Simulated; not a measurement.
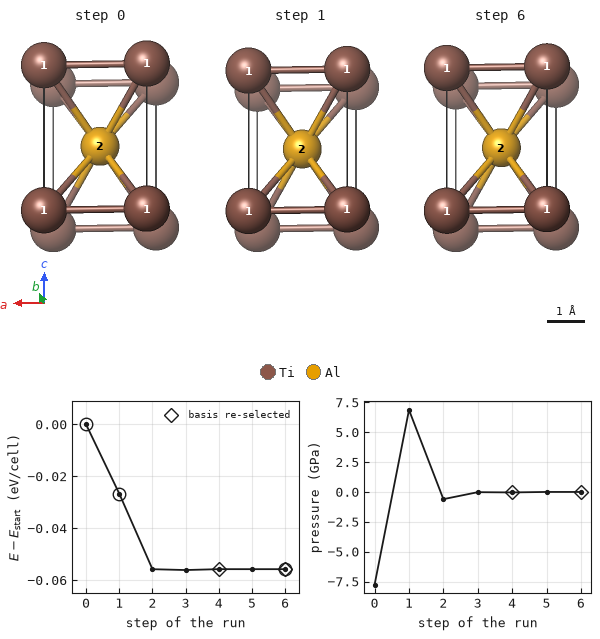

Frames of a relaxation of crystalline TiAl (set up in P4/mmm), marked on the history of the run. Style: ball-and-stick. Shown: the cell of the calculation, from a free direction.

The run lets cell and atoms move.

Method: Kohn-Sham DFT of a periodic cell, PBEsol with D3(BJ)-ATM, built-in PAW.

Input file:
```yaml
crystal:
  lattice:
    - [2.8373, 0.0, 0.0]
    - [0.0, 2.8373, 0.0]
    - [0.0, 0.0, 4.0591]
  atoms:
    - { symbol: Ti, position: [0.0, 0.0, 0.0] }
    - { symbol: Al, position: [0.5, 0.5, 0.5] }
hamiltonian:
  xc: pbesol
  pseudopotentials: { kind: paw }
  dispersion: d3bjatm
kpoints:
  mp_grid: { grid: [9, 9, 7] }
scf:
  occupations: { method: fermi_dirac, width: 0.05 }
output:
  forces: true
  stress: true
  eigenvalues: true
relax:
  f_tol: 0.01
  max_steps: 40
  cell: { stress_tol: 0.05 }
```

Launched with:
```bash
dft run input.yaml --threads 2 --pin off --max-ram 5632MiB --backend cpu --events-out ev --progress --plain --runs-dir out
```

What happens along the run?

No atom moves by more than 0.005 Å relative to the cell. The volume changes by −6.6 %, with a = b 2.837 → 2.765 Å (−2.5 %), c 4.059 → 3.992 Å (−1.6 %). Near-neighbour distances that change, for instance: Ti1–Ti1 2.837 → 2.765 Å, Al2–Al2 2.837 → 2.765 Å, Ti1–Al2 2.854 → 2.794 Å. The space group stays P4/mmm (No. 123). After 4 accepted moves (6 points after the start) the energy has fallen by 55.7 meV per cell of the calculation. All forces vanish by symmetry, so only the cell relaxes. The pressure goes from −7.75 to 0.01 GPa. The SCF was repeated twice at an unchanged geometry on a basis and grid sized afresh for the cell, which shifted the energy by 0.3 meV per cell of the calculation at most. Energy changes below include the shifts from bases selected anew. From step 0 to 1: volume −11.0 %, energy −26.7 meV per cell of the calculation. From step 1 to 6: volume +4.9 %, energy −29.1 meV per cell of the calculation.

Run time: the run behind this (2 atoms in its input) needed 5.9 s of wall time on 2 threads of Arm Neoverse V2, with a peak memory of 0.32 GiB. The host was shared, and the program was a development build.
